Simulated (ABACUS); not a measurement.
Single-point calculation at one volume of an equation of state, with input and output: Ir (part 1 of 2)

System: Ir (Fm-3m, 1 atom in the cell).
Method: Kohn-Sham DFT of a periodic cell, rPW86PBE, PseudoDojo NC SR 0.5 PBE stringent, no spin polarisation (ABACUS 3.10.1).

The structure derives from an entry of the Crystallography Open Database. It belongs to a series of runs on one base structure; here: volume scaled by 0.94.

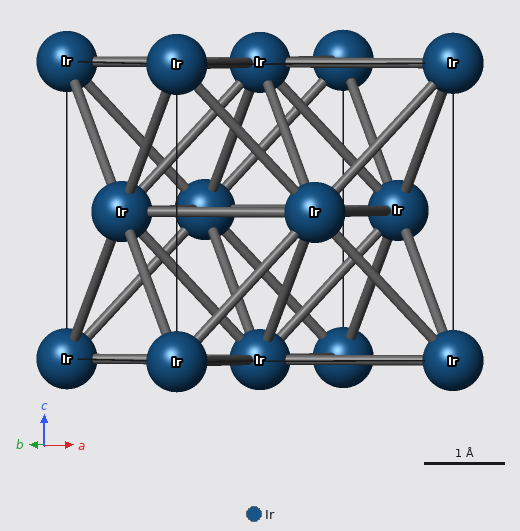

Fig. 1: The input geometry (ball-and-stick view of the cell 4 times as large as that of the calculation, set on its symmetry axes, seen at an oblique angle).

Summary

| quantity | value |
| --- | --- |
| outcome | converged |
| space group (tolerance 0.01 Å) | Fm-3m (225) |
| electrons treated | 17 |
| free energy | −3136.6416 eV |
| Fermi energy | 28.512 eV |
| gap on the k-point mesh | none (metallic) |
| pressure | 58.99 GPa |
| largest force (length of the vector) | under 0.001 eV/Å |
| hardware | 4 threads of Intel Xeon (Sapphire Rapids), 16 GiB of memory available, shared host |

Spin–orbit coupling is left out, which matters for Ir. The cell is under a pressure of 59 GPa at this level, so it is not at its equilibrium volume.

Input file
```
INPUT_PARAMETERS
suffix              Ir
calculation         scf
basis_type          pw
pseudo_dir          ./
symmetry            1
dft_functional      GGA_X_RPW86+GGA_C_PBE
ecutwfc             68
pseudo_rcut         10
nspin               1
nbands              13
ks_solver           dav
smearing_method     fd
smearing_sigma      0.00367493
scf_thr             1e-08
scf_nmax            100
mixing_type         broyden
mixing_beta         0.7
cal_force           1
cal_stress          1
kpar                4
```

File STRU
```
ATOMIC_SPECIES
Ir 192.2170 Ir.upf

LATTICE_CONSTANT
5.0148888426

LATTICE_VECTORS
0.0000000000 0.7071067812 0.7071067812
0.7071067812 0.0000000000 0.7071067812
0.7071067812 0.7071067812 0.0000000000

ATOMIC_POSITIONS
Cartesian

Ir
0.0
1
0.0000000000 0.0000000000 0.0000000000 1 1 1
```

File KPT
```
K_POINTS
0
Gamma
10 10 10 0 0 0
```

Command:
```bash
OMP_NUM_THREADS=1 mpirun -np 4 abacus > log
```

Output
```
ABACUS v3.10.1

               Atomic-orbital Based Ab-initio Computation at UStc

 ------------------------------------------------------------------------------------

 READING GENERAL INFORMATION
                           global_out_dir = OUT.Ir/
                           global_in_card = INPUT
                               pseudo_dir = ./
                              orbital_dir =
                                    DSIZE = 4
                                    GSIZE = 1

 READING UNITCELL INFORMATION
                                    ntype = 1
                  lattice constant (Bohr) = 5.01489
              lattice constant (Angstrom) = 2.65376

 READING ATOM TYPE 1
                               atom label = Ir
                      L=0, number of zeta = 1
                      L=1, number of zeta = 1
                      L=2, number of zeta = 1
             number of atom for this type = 1

                        TOTAL ATOM NUMBER = 1
CARTESIAN COORDINATES ( UNIT =       5.014888842600 Bohr ).
    atom                   x                   y                   z     mag                  vx                  vy                  vz
tauc_Ir1            0.0000000000        0.0000000000        0.0000000000  0.0000        0.0000000000        0.0000000000        0.0000000000

                          Volume (Bohr^3) = 89.1803
                             Volume (A^3) = 13.2151

 Lattice vectors: (Cartesian coordinate: in unit of a_0)
                   +0           +0.707107           +0.707107
            +0.707107                  +0           +0.707107
            +0.707107           +0.707107                  +0
 Reciprocal vectors: (Cartesian coordinate: in unit of 2 pi/a_0)
            -0.707107           +0.707107           +0.707107
            +0.707107           -0.707107           +0.707107
            +0.707107           +0.707107           -0.707107
 The esolver type has been set to : ksdft_pw

                PAO radial cut off (Bohr) = 10

 Read in pseudopotential file is Ir.upf
                     pseudopotential type = NC
          exchange-correlation functional = PBE
                 nonlocal core correction = 1
                        valence electrons = 17
                                     lmax = 3
                           number of zeta = 4
                     number of projectors = 8
                           L of projector = 0
                           L of projector = 0
                           L of projector = 1
                           L of projector = 1
                           L of projector = 2
                           L of projector = 2
                           L of projector = 3
                           L of projector = 3
 XC functional updated to : GGA_X_RPW86+GGA_C_PBE
          exchange-correlation functional = GGA_X_RPW86+GGA_C_PBE
     initial pseudo atomic orbital number = 10

 SETUP THE ELECTRONS NUMBER
            electron number of element Ir = 17
      total electron number of element Ir = 17
            AUTOSET number of electrons:  = 17
                           occupied bands = 9
                                   NBANDS = 13
                                   NLOCAL = 9

%%%%%%%%%%%%%%%%%%%%%%%%%%%%%%%%%%%%%%%%%%%%%%%%%%%%%%%%%%%%%%%%%%%%%%%%%%%%%%%%%%%%%%%%%%%%%%%%%%%%%%%%%%
 Warning: the number of valence electrons in pseudopotential > 9 for Ir: [Xe] 4f14 5d7 6s2
 Pseudopotentials with additional electrons can yield (more) accurate outcomes, but may be less efficient.
 If you're confident that your chosen pseudopotential is appropriate, you can safely ignore this warning.
%%%%%%%%%%%%%%%%%%%%%%%%%%%%%%%%%%%%%%%%%%%%%%%%%%%%%%%%%%%%%%%%%%%%%%%%%%%%%%%%%%%%%%%%%%%%%%%%%%%%%%%%%%

 SETUP THE PLANE WAVE BASIS
 energy cutoff for charge/potential (unit:Ry) = 272
            fft grid for charge/potential = [ 27, 27, 27 ]
                        fft grid division = [ 1, 1, 1 ]
        big fft grid for charge/potential = [ 27, 27, 27 ]
                                     nbxx = 19683
                                     nrxx = 19683

 SETUP PLANE WAVES FOR CHARGE/POTENTIAL
                    number of plane waves = 6735
                         number of sticks = 475

 PARALLEL PW FOR CHARGE/POTENTIAL
     PROC   COLUMNS(POT)             PW
        1            475           6735
 --------------- sum -------------------
        1            475           6735
                            number of |g| = 118
                                  max |g| = 172
                                  min |g| = 0

----------- Double Check Mixing Parameters Begin ------------
mixing_type: broyden
mixing_beta: 0.7
mixing_gg0: 1
mixing_gg0_min: 0.1
mixing_ndim: 8
----------- Double Check Mixing Parameters End ------------

 LATTICE VECTORS: (CARTESIAN COORDINATE: IN UNIT OF A0)
                   +0           +0.707107           +0.707107
            +0.707107                  +0           +0.707107
            +0.707107           +0.707107                  +0
                       right hand lattice = 1
                                   NORM_A = 1
                                   NORM_B = 1
                                   NORM_C = 1
                           ALPHA (DEGREE) = 60
                           BETA  (DEGREE) = 60
                           GAMMA (DEGREE) = 60

 The lattice vectors have been changed (STRU_SIMPLE.cif)

(for optimal symmetric configuration:)
                             BRAVAIS TYPE = 3
                     BRAVAIS LATTICE NAME = 03. Cubic F (face-centered)
                                    ibrav = 3
                                    IBRAV = 3
                                  BRAVAIS = FACE CENTERED CUBIC
                       LATTICE CONSTANT A = 1.41421
Original cell was already a primitive cell.
                        ROTATION MATRICES = 48
              PURE POINT GROUP OPERATIONS = 48
                   SPACE GROUP OPERATIONS = 48
                              POINT GROUP = O_h
               POINT GROUP IN SPACE GROUP = O_h

 SETUP K-POINTS
                                    nspin = 1
                   Input type of k points = Monkhorst-Pack(Gamma)
                                   nkstot = 1000
                       right hand lattice = 1
(for reciprocal lattice: )
                             BRAVAIS TYPE = 2
                     BRAVAIS LATTICE NAME = 02. Cubic I (body-centered)
                                    ibrav = 2
                       right hand lattice = 1
(for k-lattice: )
                             BRAVAIS TYPE = 2
                     BRAVAIS LATTICE NAME = 02. Cubic I (body-centered)
                                    ibrav = 2
                       right hand lattice = 1
                        ROTATION MATRICES = 48
                               nkstot_ibz = 47
K-POINTS REDUCTION ACCORDING TO SYMMETRY
     IBZ    DIRECT_X    DIRECT_Y    DIRECT_Z  WEIGHT  ibz2bz
       1  0.00000000  0.00000000  0.00000000  0.0010       0
       2  0.10000000  0.10000000  0.10000000  0.0080       1
       3  0.20000000  0.20000000  0.20000000  0.0080       2
       4  0.30000000  0.30000000  0.30000000  0.0080       3
       5  0.40000000  0.40000000  0.40000000  0.0080       4
       6  0.50000000  0.50000000  0.50000000  0.0040       5
       7  0.10000000  0.10000000  0.00000000  0.0060      11
       8  0.20000000  0.20000000  0.10000000  0.0240      12
       9  0.30000000  0.30000000  0.20000000  0.0240      13
      10  0.40000000  0.40000000  0.30000000  0.0240      14
      11  0.50000000  0.50000000  0.40000000  0.0240      15
      12  0.50000000  0.40000000  0.40000000  0.0240      16
      13  0.40000000  0.30000000  0.30000000  0.0240      17
      14  0.30000000  0.20000000  0.20000000  0.0240      18
      15  0.10000000  0.10000000  0.20000000  0.0120      19
      16  0.20000000  0.20000000  0.00000000  0.0060      22
      17  0.30000000  0.30000000  0.10000000  0.0240      23
      18  0.40000000  0.40000000  0.20000000  0.0240      24
      19  0.50000000  0.50000000  0.30000000  0.0240      25
      20 -0.40000000  0.40000000  0.40000000  0.0240      26
      21  0.50000000  0.30000000  0.30000000  0.0240      27
      22  0.40000000  0.20000000  0.20000000  0.0120      28
      23  0.30000000  0.30000000  0.00000000  0.0060      33
      24  0.40000000  0.40000000  0.10000000  0.0240      34
      25  0.50000000  0.50000000  0.20000000  0.0240      35
      26 -0.30000000  0.40000000  0.40000000  0.0240      36
      27 -0.40000000  0.30000000  0.30000000  0.0120      37
      28  0.40000000  0.40000000  0.00000000  0.0060      44
      29  0.50000000  0.50000000  0.10000000  0.0240      45
      30 -0.20000000  0.40000000  0.40000000  0.0120      46
[... 17 further k points ...]

                               nkstot now = 47
[... K-POINTS DIRECT COORDINATES: 47 rows ...]

           k-point number in this process = 12
       minimum distributed K point number = 11
[... stars of the k points ...]

[... K-POINTS CARTESIAN COORDINATES: 12 rows ...]

[... K-POINTS DIRECT COORDINATES: 12 rows ...]

 SETUP PLANE WAVES FOR WAVE FUNCTIONS
     energy cutoff for wavefunc (unit:Ry) = 68
              fft grid for wave functions = [ 27, 27, 27 ]
                    number of plane waves = 1067
                         number of sticks = 139

 PARALLEL PW FOR WAVE FUNCTIONS
     PROC   COLUMNS(POT)             PW
        1            139           1067
 --------------- sum -------------------
        1            139           1067

 SETUP NONLOCAL PSEUDOPOTENTIALS IN PLANE WAVE BASIS
 Ir non-local projectors:
 projector 1 L=0
 projector 2 L=0
 projector 3 L=1
 projector 4 L=1
 projector 5 L=2
 projector 6 L=2
 projector 7 L=3
 projector 8 L=3
      TOTAL NUMBER OF NONLOCAL PROJECTORS = 32

 Init Non-Local PseudoPotential table :
 Init Non-Local-Pseudopotential done.

                                     npwx = 869

 Make real space PAO into reciprocal space.
       max mesh points in Pseudopotential = 1001
     dq(describe PAO in reciprocal space) = 0.01
                                    max q = 994

 number of pseudo atomic orbitals for Ir is 4
WARNING: norm of atomic wavefunction # 4 of atomic type Ir is 0.999964, renormalized

 -------------------------------------------
 SELF-CONSISTENT
```
